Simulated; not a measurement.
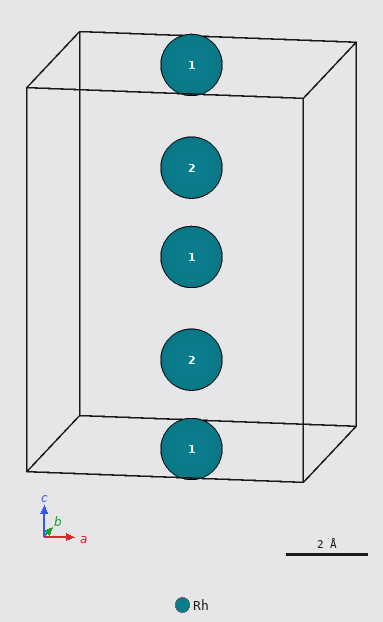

Fig. 1: The structure as given in the input (spheres-only view of the 2 repeat of the cell, with the vacuum cut short, seen slightly off an axis; bonded neighbours outside the cell are drawn too; atoms are numbered from 1 in the order of the input).

## Geometry relaxation of Rh (part 1 of 2)

- system: Rh (2 atoms in the cell)
- method: DFT PBE, scalar-relativistic, plane waves, PAW, spin-polarised

The structure derives from an entry of the Crystallography Open Database. It belongs to a series of runs on one base structure; here: dimerised chain of atoms. Figures and captions count atoms from 1; the log counts them from 0 in places.

Log:
```
Engine: dft, x86_64-unknown-linux-gnu
Pseudopotentials: kind: paw
Pseudopotential: Rh, paw, valence charge 17, recommended cutoff 420 eV (normal), Rh.paw
Functional definition: PBE
  parameter kappa = 0.804
  parameter beta = 0.06672455060314922
  exchange = pbe_x(kappa = kappa, mu = beta*pi^2/3)
  correlation = pbe_c(beta = beta)
Crystal: 2 atoms, lattice volume = 408.018 Å³
Basis set: ecut = 420 eV, 7965 PW (Γ), exchange–correlation on 128×128×72 points (8 copies of the dense FFT grid, shifted against one another)
Bands: 23, of which v1, the nominal top of the filled ones, is band 17 counted from 1 (16 counted from 0)
Symmetry: 8 space group operations
Space group: Pmmm (ITA 47), of the structure as read, at distance tolerance 7.4e-5 Å
Magnetic group: BNS 47.249 (UNI 347), of the structure as read, at distance tolerance 7.4e-5 Å
k-points: 7 of 13
Non-local potential: Rh, projectors of the file, l = 0: 3, l = 1: 2, l = 2: 2, l = 3: 1
PAW form: soft (Blöchl's): semilocal exchange-correlation on the pseudo side does not see the compensation charge
PAW one-centre angular grid: Rh, 590 points (default); XC on 64 Gauss nodes
Initial density: superposition of atomic densities (neutral atoms: chi_scale 0, normalization atom)
Starting moments: Σ|m| = 3 μB on 2 of 2 sites
Initial wavefunctions: pseudopotential atomic-orbital guess
Functional: x = pbe(κ = 0.804, μ = 0.2195149727645171), c = pbe(β = 0.06672455060314922)
iter 1 solved again at ethr=1.40e-3 eV; its pass at ethr=3.10e-3 eV (dr2=4.77e-1 eV) is discarded
SCF iter   1: F=—  HF=-12798.672708 eV  |F-HF|=—  |Δ(HF+E_count)|=         —  Δρ=8.26e-3 (↑7.78e-3 ↓8.26e-3)  dr2=4.88e-1  dr2_m=1.85e-2  M=2.916 μB ∫|m|=2.917 μB  β_m=0.30  ethr=1.40e-3  ⟨swp⟩=1.0  Hψ=1916  notcnv=0
Mixer restart at iter 1: flushing history
preconditioner: auto → LDOS  [metal: Δε(μ)=0.034 eV  Ē_g=4.365 eV  σ=0.050 eV  W_gap=0.37  n_scr=38 (ndim 8)  ℏωp=7.8 eV  f_vac=0.757  D(μ)=11.39/eV (n_scr^D=78)]
spin=Collinear: LDOS preconditioning applied to the charge; magnetization (m = ρ↑ − ρ↓) channel mixes plain (no charge-response kernel on spin).
SCF iter   2: F=—  HF=-12798.577660 eV  |F-HF|=—  |Δ(HF+E_count)|=   9.50e-2  Δρ=5.56e-3 (↑5.18e-3 ↓5.56e-3)  dr2=1.69e-1  dr2_m=1.09e-2  M=2.867 μB ∫|m|=2.868 μB  β_m=0.50  ethr=1.40e-3  ⟨swp⟩=2.0  Hψ=407  notcnv=0
preconditioner: auto → Resta (q_TF=auto, 1.803 Å⁻¹)  ε∞=4.2  [insulator: Δε(μ)=0.052 eV  Ē_g=4.392 eV  σ=0.050 eV  W_gap=0.53  n_scr=38 (ndim 8)  ℏωp=7.8 eV  f_vac=0.760  D(μ)=10.81/eV (n_scr^D=74)  ε∞_Penn≈4.2  vacuum switching on, ρ_ref=1.4e-3 e/Å³]
spin=Collinear: Resta preconditioning applied to the charge; magnetization (m = ρ↑ − ρ↓) channel mixes plain (no charge-response kernel on spin).
SCF iter   3: F=—  HF=-12798.760881 eV  |F-HF|=—  |Δ(HF+E_count)|=         —  Δρ=1.19e-2 (↑1.19e-2 ↓1.09e-2)  dr2=8.78e-2  dr2_m=4.00e-1  M=1.578 μB ∫|m|=1.578 μB  β_m=1.00  ethr=4.97e-4  ⟨swp⟩=2.4  Hψ=539  notcnv=0  κ⁻¹=1.0e0(r=1)
SCF iter   4: F=—  HF=-12798.749933 eV  |F-HF|=—  |Δ(HF+E_count)|=   1.09e-2  Δρ=2.11e-3 (↑1.24e-3 ↓2.11e-3)  dr2=8.43e-3  dr2_m=9.90e-3  M=1.354 μB ∫|m|=1.355 μB  β_m=0.50  ethr=1.47e-4  ⟨swp⟩=2.3  Hψ=670  notcnv=0
SCF iter   5: F=—  HF=-12798.757208 eV  |F-HF|=—  |Δ(HF+E_count)|=   7.28e-3  Δρ=1.49e-3 (↑1.32e-3 ↓1.49e-3)  dr2=2.02e-3  dr2_m=6.44e-3  M=1.296 μB ∫|m|=1.297 μB  β_m=0.75  ethr=2.48e-5  ⟨swp⟩=2.0  Hψ=526  notcnv=0
SCF iter   6: F=—  HF=-12798.762382 eV  |F-HF|=—  |Δ(HF+E_count)|=   5.17e-3  Δρ=1.36e-3 (↑1.17e-3 ↓1.36e-3)  dr2=2.94e-3  dr2_m=4.52e-3  M=1.173 μB ∫|m|=1.174 μB  β_m=0.58  ethr=5.95e-6  ⟨swp⟩=2.1  Hψ=558  notcnv=0  defer=6
SCF iter   7: F=—  HF=-12798.764760 eV  |F-HF|=—  |Δ(HF+E_count)|=   2.38e-3  Δρ=6.16e-4 (↑6.16e-4 ↓4.04e-4)  dr2=3.00e-4  dr2_m=7.91e-4  M=1.092 μB ∫|m|=1.092 μB  β_m=0.87  ethr=5.95e-6  ⟨swp⟩=2.1  Hψ=583  notcnv=0  defer=10
SCF iter   8: F=—  HF=-12798.765016 eV  |F-HF|=—  |Δ(HF+E_count)|=   2.56e-4  Δρ=4.00e-4 (↑4.00e-4 ↓2.46e-4)  dr2=1.59e-4  dr2_m=2.53e-4  M=1.051 μB ∫|m|=1.051 μB  β_m=0.79  ethr=8.84e-7  ⟨swp⟩=2.0  Hψ=584  notcnv=0  defer=11
SCF iter   9: F=—  HF=-12798.765095 eV  |F-HF|=—  |Δ(HF+E_count)|=   7.88e-5  Δρ=1.11e-4 (↑1.11e-4 ↓7.39e-5)  dr2=1.32e-5  dr2_m=2.04e-5  M=1.058 μB ∫|m|=1.058 μB  β_m=0.89  ethr=4.68e-7  ⟨swp⟩=2.0  Hψ=488  notcnv=0  defer=11
SCF iter  10: F=—  HF=-12798.765191 eV  |F-HF|=—  |Δ(HF+E_count)|=   9.57e-5  Δρ=1.78e-5 (↑1.36e-5 ↓1.78e-5)  dr2=3.90e-7  dr2_m=5.03e-7  M=1.061 μB ∫|m|=1.061 μB  β_m=0.95  ethr=3.89e-8  ⟨swp⟩=2.0  Hψ=518  notcnv=0  defer=11
SCF iter  11: F=—  HF=-12798.765191 eV  |F-HF|=—  |Δ(HF+E_count)|=   4.27e-7  Δρ=2.20e-5 (↑1.00e-5 ↓2.20e-5)  dr2=3.69e-7  dr2_m=6.03e-7  M=1.061 μB ∫|m|=1.061 μB  β_m=0.95  ethr=1.15e-9  ⟨swp⟩=2.5  Hψ=542  notcnv=0  defer=11
SCF iter  12: F=—  HF=-12798.765191 eV  |F-HF|=—  |Δ(HF+E_count)|=   3.81e-7  Δρ=1.73e-5 (↑6.65e-6 ↓1.73e-5)  dr2=2.13e-7  dr2_m=3.45e-7  M=1.061 μB ∫|m|=1.061 μB  β_m=0.97  ethr=1.08e-9  ⟨swp⟩=2.4  Hψ=537  notcnv=0  defer=11
SCF iter  13: F=-12798.765192 eV  HF=-12798.765192 eV  |F-HF|=2.40e-7  |Δ(HF+E_count)|=   7.89e-7  Δρ=2.43e-5 (↑1.75e-6 ↓2.43e-5)  dr2=3.59e-7  dr2_m=5.95e-7  M=1.061 μB ∫|m|=1.061 μB  β_m=0.99  ethr=6.28e-10  ⟨swp⟩=2.1  Hψ=548  notcnv=0  defer=11
SCF iter  14: F=-12798.765194 eV  HF=-12798.765194 eV  |F-HF|=5.44e-7  |Δ(HF+E_count)|=   1.87e-6  Δρ=3.69e-5 (↑1.76e-6 ↓3.69e-5)  dr2=8.26e-7  dr2_m=1.35e-6  M=1.061 μB ∫|m|=1.061 μB  β_m=0.97  ethr=6.28e-10  ⟨swp⟩=2.0  Hψ=564  notcnv=0  defer=11
SCF iter  15: F=-12798.765202 eV  HF=-12798.765200 eV  |F-HF|=1.66e-6  |Δ(HF+E_count)|=   6.79e-6  Δρ=6.45e-5 (↑2.35e-6 ↓6.45e-5)  dr2=2.53e-6  dr2_m=4.13e-6  M=1.061 μB ∫|m|=1.061 μB  β_m=0.87  ethr=6.28e-10  ⟨swp⟩=3.1  Hψ=685  notcnv=0  defer=11
SCF iter  16: F=-12798.765231 eV  HF=-12798.765225 eV  |F-HF|=5.63e-6  |Δ(HF+E_count)|=   2.45e-5  Δρ=1.19e-4 (↑4.17e-6 ↓1.19e-4)  dr2=8.50e-6  dr2_m=1.40e-5  M=1.061 μB ∫|m|=1.061 μB  β_m=0.83  ethr=6.28e-10  ⟨swp⟩=3.0  Hψ=742  notcnv=0  defer=11
SCF iter  17: F=-12798.765334 eV  HF=-12798.765316 eV  |F-HF|=1.87e-5  |Δ(HF+E_count)|=   9.06e-5  Δρ=2.18e-4 (↑7.91e-6 ↓2.18e-4)  dr2=2.88e-5  dr2_m=4.75e-5  M=1.061 μB ∫|m|=1.061 μB  β_m=0.84  ethr=6.28e-10  ⟨swp⟩=3.4  Hψ=755  notcnv=0  defer=11
SCF iter  18: F=-12798.765666 eV  HF=-12798.765622 eV  |F-HF|=4.44e-5  |Δ(HF+E_count)|=   3.06e-4  Δρ=3.38e-4 (↑1.42e-5 ↓3.38e-4)  dr2=6.87e-5  dr2_m=1.15e-4  M=1.061 μB ∫|m|=1.062 μB  β_m=0.76  ethr=6.28e-10  ⟨swp⟩=4.0  Hψ=855  notcnv=0  defer=11
SCF iter  19: F=-12798.765218 eV  HF=-12798.765214 eV  |F-HF|=3.92e-6  |Δ(HF+E_count)|=   4.07e-4  Δρ=9.97e-5 (↑3.24e-6 ↓9.97e-5)  dr2=6.01e-6  dr2_m=9.80e-6  M=1.061 μB ∫|m|=1.061 μB  β_m=0.79  ethr=6.28e-10  ⟨swp⟩=4.1  Hψ=928  notcnv=0  defer=11  recentre
SCF iter  20: F=-12798.765209 eV  HF=-12798.765207 eV  |F-HF|=2.71e-6  |Δ(HF+E_count)|=   7.52e-6  Δρ=8.19e-5 (↑3.15e-6 ↓8.19e-5)  dr2=4.05e-6  dr2_m=6.71e-6  M=1.061 μB ∫|m|=1.061 μB  β_m=1.00  ethr=6.28e-10  ⟨swp⟩=2.5  Hψ=684  notcnv=0  defer=11  recentre
SCF iter  21: F=-12798.766197 eV  HF=-12798.766192 eV  |F-HF|=5.59e-6  |Δ(HF+E_count)|=   9.85e-4  Δρ=8.30e-5 (↑2.93e-5 ↓8.30e-5)  dr2=5.08e-6  dr2_m=1.03e-5  M=1.064 μB ∫|m|=1.066 μB  β_m=1.00  ethr=6.28e-10  ⟨swp⟩=5.2  Hψ=1057  notcnv=0  defer=11
SCF iter  22: F=-12798.766211 eV  HF=-12798.766209 eV  |F-HF|=1.26e-6  |Δ(HF+E_count)|=   1.77e-5  Δρ=4.85e-5 (↑2.32e-5 ↓4.85e-5)  dr2=1.96e-6  dr2_m=2.66e-6  M=1.066 μB ∫|m|=1.068 μB  β_m=0.94  ethr=6.28e-10  ⟨swp⟩=3.0  Hψ=802  notcnv=0  defer=11
SCF iter  23: F=-12798.766205 eV  HF=-12798.766201 eV  |F-HF|=3.99e-6  |Δ(HF+E_count)|=   8.19e-6  Δρ=1.13e-4 (↑2.42e-5 ↓1.13e-4)  dr2=8.87e-6  dr2_m=1.06e-5  M=1.067 μB ∫|m|=1.069 μB  β_m=0.94  ethr=6.28e-10  ⟨swp⟩=3.5  Hψ=742  notcnv=0  defer=11  recentre
SCF iter  24: F=-12798.766010 eV  HF=-12798.765973 eV  |F-HF|=3.75e-5  |Δ(HF+E_count)|=   2.28e-4  Δρ=3.21e-4 (↑1.87e-5 ↓3.21e-4)  dr2=6.36e-5  dr2_m=9.70e-5  M=1.063 μB ∫|m|=1.065 μB  β_m=0.94  ethr=6.28e-10  ⟨swp⟩=4.1  Hψ=909  notcnv=0  defer=11  recentre
SCF iter  25: F=-12798.766205 eV  HF=-12798.766203 eV  |F-HF|=2.08e-6  |Δ(HF+E_count)|=   2.30e-4  Δρ=8.56e-5 (↑5.18e-6 ↓8.56e-5)  dr2=4.49e-6  dr2_m=7.00e-6  M=1.066 μB ∫|m|=1.068 μB  β_m=0.83  ethr=6.28e-10  ⟨swp⟩=4.0  Hψ=859  notcnv=0  defer=11  recentre
SCF iter  26: F=-12798.766207 eV  HF=-12798.766205 eV  |F-HF|=2.15e-6  |Δ(HF+E_count)|=   1.46e-6  Δρ=7.73e-5 (↑8.40e-6 ↓7.73e-5)  dr2=3.73e-6  dr2_m=5.56e-6  M=1.068 μB ∫|m|=1.069 μB  β_m=0.94  ethr=6.28e-10  ⟨swp⟩=3.1  Hψ=746  notcnv=0  defer=11  recentre
SCF iter  27: F=-12798.766211 eV  HF=-12798.766211 eV  |F-HF|=4.01e-8  |Δ(HF+E_count)|=   6.55e-6  Δρ=1.52e-5 (↑2.20e-6 ↓1.52e-5)  dr2=1.51e-7  dr2_m=2.08e-7  M=1.067 μB ∫|m|=1.069 μB  β_m=0.79  ethr=6.28e-10  ⟨swp⟩=3.4  Hψ=737  notcnv=0  defer=11
SCF iter  28: F=-12798.766211 eV  HF=-12798.766211 eV  |F-HF|=2.00e-8  |Δ(HF+E_count)|=   8.57e-8  Δρ=7.00e-6 (↑6.04e-7 ↓7.00e-6)  dr2=3.06e-8  dr2_m=4.71e-8  M=1.067 μB ∫|m|=1.069 μB  β_m=0.88  ethr=4.45e-10  ⟨swp⟩=2.0  Hψ=562  notcnv=0  defer=11
SCF iter  29: F=-12798.766211 eV  HF=-12798.766211 eV  |F-HF|=7.75e-10  |Δ(HF+E_count)|=   6.38e-8  Δρ=1.84e-6 (↑1.51e-7 ↓1.84e-6)  dr2=2.13e-9  dr2_m=3.22e-9  M=1.067 μB ∫|m|=1.069 μB  β_m=0.94  ethr=9.00e-11  ⟨swp⟩=2.0  Hψ=531  notcnv=0  defer=11
SCF iter  30: F=-12798.766211 eV  HF=-12798.766211 eV  |F-HF|=3.27e-11  |Δ(HF+E_count)|=   2.68e-9  Δρ=1.63e-7 (↑2.22e-8 ↓1.63e-7)  dr2=2.85e-11  dr2_m=2.44e-11  M=1.067 μB ∫|m|=1.069 μB  ethr=6.27e-12  ⟨swp⟩=7.6  Hψ=1795  notcnv=0
at 9 of the mixer's solves, the last at iteration 22, it left a direction of its history that read negative out of its fit and stepped the other way along it
SCF 1 converged in 30 iterations: F = -12798.766211 eV  dr2 = 2.85e-11
  greatest PAW one-centre occupation: 1.000 electrons in one spin orbital (limit 2), on the Rh atom at site 1 (counted from 0), in its partial waves of l = 0
relax step   1: F+E_penalty+E_count = -12798.76621138 eV  Δ(F+E_penalty+E_count) = +0.000e0 eV  max|allowed force component| = 1.051e0 eV/Å  Δτ_max = 0.0000 Å  P = -0.973 GPa  Ω = 408.018 Å³  fix = [a, b, alpha, beta, gamma]  reactions: a -0.015, b -0.010 GPa  (30 SCF iters, dr2 threshold 1.00e-7 eV, accepted)
Crystal: 2 atoms, lattice volume = 388.138 Å³
Basis set: ecut = 420 eV, 7571 PW (Γ), exchange–correlation on 128×128×72 points (8 copies of the dense FFT grid, shifted against one another)
Initial density: handed on by an earlier stage of this run
Starting moments: Σ|m| = 3 μB on 2 of 2 sites; this step starts from the density that it was given
Initial wavefunctions: those handed on with the density
iter 1 solved again at ethr=2.80e-4 eV; its pass at ethr=3.10e-3 eV (dr2=9.52e-2 eV) is discarded
SCF iter   1: F=—  HF=-12799.191096 eV  |F-HF|=—  |Δ(HF+E_count)|=         —  Δρ=6.11e-3 (↑5.56e-3 ↓6.11e-3)  dr2=9.62e-2  dr2_m=2.44e-2  M=0.954 μB ∫|m|=0.955 μB  β_m=0.30  ethr=2.80e-4  ⟨swp⟩=1.1  Hψ=1755  notcnv=0
preconditioner: auto → LDOS  [metal: Δε(μ)=0.047 eV  Ē_g=4.562 eV  σ=0.050 eV  W_gap=0.48  n_scr=38 (ndim 8)  ℏωp=8.0 eV  f_vac=0.775  D(μ)=7.35/eV (n_scr^D=38)]
spin=Collinear: LDOS preconditioning applied to the charge; magnetization (m = ρ↑ − ρ↓) channel mixes plain (no charge-response kernel on spin).
SCF iter   2: F=—  HF=-12799.172811 eV  |F-HF|=—  |Δ(HF+E_count)|=   1.83e-2  Δρ=3.46e-3 (↑3.46e-3 ↓3.43e-3)  dr2=2.06e-2  dr2_m=1.19e-2  M=0.978 μB ∫|m|=0.980 μB  β_m=0.43  ethr=2.80e-4  ⟨swp⟩=3.0  Hψ=578  notcnv=0
SCF iter   3: F=—  HF=-12799.172991 eV  |F-HF|=—  |Δ(HF+E_count)|=   1.80e-4  Δρ=1.29e-3 (↑1.29e-3 ↓1.29e-3)  dr2=2.42e-3  dr2_m=2.95e-3  M=0.985 μB ∫|m|=0.986 μB  β_m=0.56  ethr=6.06e-5  ⟨swp⟩=2.1  Hψ=576  notcnv=0
SCF iter   4: F=—  HF=-12799.175195 eV  |F-HF|=—  |Δ(HF+E_count)|=   2.20e-3  Δρ=6.88e-4 (↑4.04e-4 ↓6.88e-4)  dr2=5.45e-4  dr2_m=6.93e-4  M=0.965 μB ∫|m|=0.966 μB  β_m=0.78  ethr=7.13e-6  ⟨swp⟩=2.0  Hψ=574  notcnv=0
SCF iter   5: F=—  HF=-12799.175908 eV  |F-HF|=—  |Δ(HF+E_count)|=   7.13e-4  Δρ=3.89e-4 (↑1.05e-4 ↓3.89e-4)  dr2=1.77e-4  dr2_m=1.63e-4  M=0.953 μB ∫|m|=0.954 μB  β_m=0.89  ethr=1.60e-6  ⟨swp⟩=2.1  Hψ=601  notcnv=0
SCF iter   6: F=—  HF=-12799.175978 eV  |F-HF|=—  |Δ(HF+E_count)|=   7.03e-5  Δρ=2.74e-4 (↑4.74e-5 ↓2.74e-4)  dr2=4.72e-5  dr2_m=7.88e-5  M=0.952 μB ∫|m|=0.953 μB  β_m=0.95  ethr=5.22e-7  ⟨swp⟩=2.4  Hψ=588  notcnv=0
SCF iter   7: F=—  HF=-12799.176085 eV  |F-HF|=—  |Δ(HF+E_count)|=   1.07e-4  Δρ=1.95e-4 (↑5.14e-5 ↓1.95e-4)  dr2=2.25e-5  dr2_m=4.11e-5  M=0.953 μB ∫|m|=0.954 μB  β_m=0.97  ethr=1.39e-7  ⟨swp⟩=2.0  Hψ=602  notcnv=0
SCF iter   8: F=—  HF=-12799.176148 eV  |F-HF|=—  |Δ(HF+E_count)|=   6.30e-5  Δρ=1.62e-4 (↑4.27e-5 ↓1.62e-4)  dr2=1.49e-5  dr2_m=2.92e-5  M=0.957 μB ∫|m|=0.958 μB  β_m=0.28  ethr=6.62e-8  ⟨swp⟩=2.0  Hψ=532  notcnv=0
SCF iter   9: F=—  HF=-12799.176193 eV  |F-HF|=—  |Δ(HF+E_count)|=   4.52e-5  Δρ=1.18e-4 (↑3.24e-5 ↓1.18e-4)  dr2=8.16e-6  dr2_m=1.50e-5  M=0.962 μB ∫|m|=0.963 μB  β_m=0.51  ethr=4.39e-8  ⟨swp⟩=2.0  Hψ=534  notcnv=0
SCF iter  10: F=—  HF=-12799.176254 eV  |F-HF|=—  |Δ(HF+E_count)|=   6.06e-5  Δρ=5.42e-5 (↑1.13e-5 ↓5.42e-5)  dr2=1.90e-6  dr2_m=2.86e-6  M=0.973 μB ∫|m|=0.973 μB  β_m=0.69  ethr=2.40e-8  ⟨swp⟩=2.9  Hψ=671  notcnv=0
SCF iter  11: F=—  HF=-12799.176273 eV  |F-HF|=—  |Δ(HF+E_count)|=   1.93e-5  Δρ=2.20e-5 (↑6.22e-6 ↓2.20e-5)  dr2=3.56e-7  dr2_m=4.48e-7  M=0.979 μB ∫|m|=0.979 μB  β_m=0.85  ethr=5.58e-9  ⟨swp⟩=3.0  Hψ=737  notcnv=0
SCF iter  12: F=—  HF=-12799.176275 eV  |F-HF|=—  |Δ(HF+E_count)|=   2.08e-6  Δρ=1.45e-5 (↑1.06e-5 ↓1.45e-5)  dr2=1.97e-7  dr2_m=3.61e-7  M=0.980 μB ∫|m|=0.980 μB  β_m=0.92  ethr=1.05e-9  ⟨swp⟩=3.1  Hψ=689  notcnv=0
SCF iter  13: F=—  HF=-12799.176276 eV  |F-HF|=—  |Δ(HF+E_count)|=   5.98e-7  Δρ=7.19e-6 (↑4.72e-6 ↓7.19e-6)  dr2=1.52e-7  dr2_m=7.57e-8  M=0.979 μB ∫|m|=0.979 μB  β_m=0.96  ethr=5.79e-10  ⟨swp⟩=2.1  Hψ=579  notcnv=0
iter 14 did not close the SCF: its close was put off for a magnetic moment that had not settled (scf_convergence_deferred on its scf_iter line)
SCF iter  14: F=-12799.176276 eV  HF=-12799.176276 eV  |F-HF|=3.29e-8  |Δ(HF+E_count)|=   2.22e-7  Δρ=2.96e-6 (↑2.57e-6 ↓2.96e-6)  dr2=5.61e-8  dr2_m=1.43e-8  M=0.977 μB ∫|m|=0.977 μB  β_m=0.79  ethr=4.48e-10  ⟨swp⟩=6.9  Hψ=2247  notcnv=0
SCF iter  15: F=-12799.176276 eV  HF=-12799.176276 eV  |F-HF|=6.26e-10  |Δ(HF+E_count)|=   4.35e-9  Δρ=6.79e-7 (↑3.42e-7 ↓6.79e-7)  dr2=2.24e-9  dr2_m=3.52e-10  M=0.978 μB ∫|m|=0.978 μB  ethr=1.65e-10  ⟨swp⟩=6.6  Hψ=2005  notcnv=0
SCF 2 converged in 15 iterations: F = -12799.176276 eV  dr2 = 2.24e-9
[... from here on the iterations of each SCF are left out, up to the last one ...]
relax step   2: F+E_penalty+E_count = -12799.17627584 eV  Δ(F+E_penalty+E_count) = -4.101e-1 eV  max|allowed force component| = 6.197e-1 eV/Å  Δτ_max = 0.0593 Å  P = -0.596 GPa  Ω = 388.138 Å³  energy of the carried Pulay correction = +1.176e-3 eV  fix = [a, b, alpha, beta, gamma]  reactions: a -0.016, b -0.011 GPa  (15 SCF iters, dr2 threshold 2.00e-7 eV, accepted)
Crystal: 2 atoms, lattice volume = 374.367 Å³
Basis set: ecut = 420 eV, 7339 PW (Γ), exchange–correlation on 128×128×72 points (8 copies of the dense FFT grid, shifted against one another)
preconditioner: auto → LDOS  [metal: Δε(μ)=0.009 eV  Ē_g=4.856 eV  σ=0.050 eV  W_gap=0.10  n_scr=38 (ndim 8)  ℏωp=8.1 eV  f_vac=0.775  D(μ)=11.12/eV (n_scr^D=78)]
spin=Collinear: LDOS preconditioning applied to the charge; magnetization (m = ρ↑ − ρ↓) channel mixes plain (no charge-response kernel on spin).
SCF 3 converged in 13 iterations: F = -12799.274595 eV  dr2 = 1.30e-10
relax step   3: F+E_penalty+E_count = -12799.27459532 eV  Δ(F+E_penalty+E_count) = -9.832e-2 eV  max|allowed force component| = 2.807e-2 eV/Å  Δτ_max = 0.0267 Å  P = +0.045 GPa  Ω = 374.367 Å³  energy of the carried Pulay correction = +2.025e-3 eV  fix = [a, b, alpha, beta, gamma]  reactions: a -0.017, b -0.011 GPa  (13 SCF iters, dr2 threshold 2.00e-7 eV, accepted)
Crystal: 2 atoms, lattice volume = 375.301 Å³
Basis set: ecut = 420 eV, 7359 PW (Γ), exchange–correlation on 128×128×72 points (8 copies of the dense FFT grid, shifted against one another)
preconditioner: auto → LDOS  [metal: Δε(μ)=0.037 eV  Ē_g=4.863 eV  σ=0.050 eV  W_gap=0.37  n_scr=8 (ndim 8)  ℏωp=8.1 eV  f_vac=0.777  D(μ)=8.29/eV (n_scr^D=50)]
spin=Collinear: LDOS preconditioning applied to the charge; magnetization (m = ρ↑ − ρ↓) channel mixes plain (no charge-response kernel on spin).
SCF 4 converged in 8 iterations: F = -12799.275021 eV  dr2 = 2.84e-10
relax step   4: F+E_penalty+E_count = -12799.27502088 eV  Δ(F+E_penalty+E_count) = -4.256e-4 eV  max|allowed force component| = 1.150e-3 eV/Å  Δτ_max = 0.0008 Å  P = -0.011 GPa  Ω = 375.301 Å³  energy of the carried Pulay correction = +1.967e-3 eV  fix = [a, b, alpha, beta, gamma]  reactions: a -0.017, b -0.011 GPa  (8 SCF iters, dr2 threshold 6.72e-8 eV, accepted)
Basis set: ecut = 420 eV, 7359 PW (Γ), exchange–correlation on 128×128×60 points (8 copies of the dense FFT grid, shifted against one another)
Initial wavefunctions: pseudopotential atomic-orbital guess (no wavefunctions were taken with the density)
iter 1 solved again at ethr=2.59e-7 eV; its pass at ethr=3.10e-3 eV (dr2=8.80e-5 eV) is discarded
```

Cost: the PBE cell relaxation behind this (2 atoms in its input) needed 44 s of wall time on 2 threads of AMD EPYC 7R13 (Zen 3), with a peak memory of 0.67 GiB. Command: `dft run input.yaml --threads 2 --pin off --max-ram 5120MiB --backend cpu --events-out ev --progress --plain --runs-dir out`. The host was shared with other jobs. The program was a development build.
